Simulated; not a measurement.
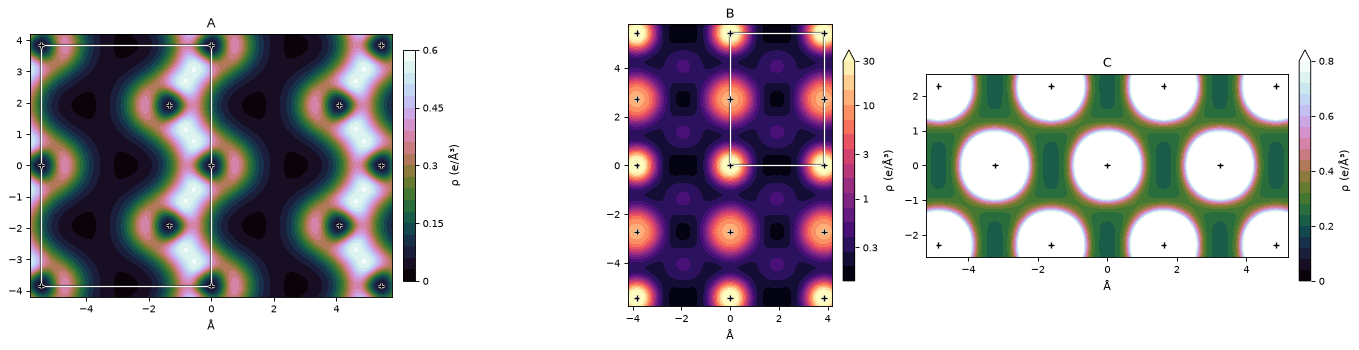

The valence pseudo-density of 3 systems, each on a plane through atoms (crosses mark nuclei in the plane).

All numbers below come from an electronic-structure code, DFT PBEsol, scalar-relativistic, plane waves, PAW.

System 1: Si, the (011) plane of the conventional cell. Space group Fd-3m.

```yaml
crystal:
  lattice:
    - [5.43311, 0.00000, 0.00000]
    - [0.00000, 5.43311, 0.00000]
    - [0.00000, 0.00000, 5.43311]
  atoms:
    - { symbol: Si, position: [0.00000, 0.00000, 0.00000] }
    - { symbol: Si, position: [0.50000, 0.50000, 0.00000] }
    - { symbol: Si, position: [0.50000, 0.00000, 0.50000] }
    - { symbol: Si, position: [0.00000, 0.50000, 0.50000] }
    - { symbol: Si, position: [0.25000, 0.25000, 0.25000] }
    - { symbol: Si, position: [0.75000, 0.75000, 0.25000] }
    - { symbol: Si, position: [0.75000, 0.25000, 0.75000] }
    - { symbol: Si, position: [0.25000, 0.75000, 0.75000] }
```

System 2: Nb, the (101̄) plane of the conventional cell. Space group Im-3m; changed on purpose from its base cell (volume × 0.97); computed pressure about 6 GPa in this cell; computed without spin polarisation.

```
CELL_PARAMETERS angstrom
3.23939 0.00000 0.00000
0.00000 3.23939 0.00000
0.00000 0.00000 3.23939
ATOMIC_POSITIONS crystal
Nb 0.00000 0.00000 0.00000
Nb 0.50000 0.50000 0.50000
```

System 3: CuPt3, the (110) plane of the conventional cell. Space group Pm-3m; computed without spin polarisation.

```
Cu Pt
1.0
     3.84205    0.00000    0.00000
     0.00000    3.84205    0.00000
     0.00000    0.00000    3.84205
Cu Pt
1 3
Direct
  0.00000 0.00000 0.00000
  0.00000 0.50000 0.50000
  0.50000 0.00000 0.50000
  0.50000 0.50000 0.00000
```

Match each panel to its system.

Answer. Panel A is system 1, Si: the plane holds Si. Si–Si (2.35 Å): ρ at the midpoint is about 0.56 e/Å³. Panel B is system 3, CuPt3: the plane holds Cu and Pt. Cu–Pt (2.72 Å): ρ is about 0.31 e/Å³ halfway. Panel C is system 2, Nb: the plane holds Nb. Nb–Nb (2.81 Å): the density is about 0.31 e/Å³ at the midpoint.

Wall-clock times: PBEsol single point, 6.2 s on one thread of AMD EPYC (Zen 3); PBEsol cell relaxation (2 runs, 2 to 4 atoms), 5.8 to 58 s each on one thread of Arm Neoverse V2. Launch command: `dft run input.yaml --threads 1 --pin off --max-ram 2560MiB --backend cpu --events-out ev --progress --plain --runs-dir out`. Each time covers all that its run computed. The hosts were shared with other jobs. The program was a development build.
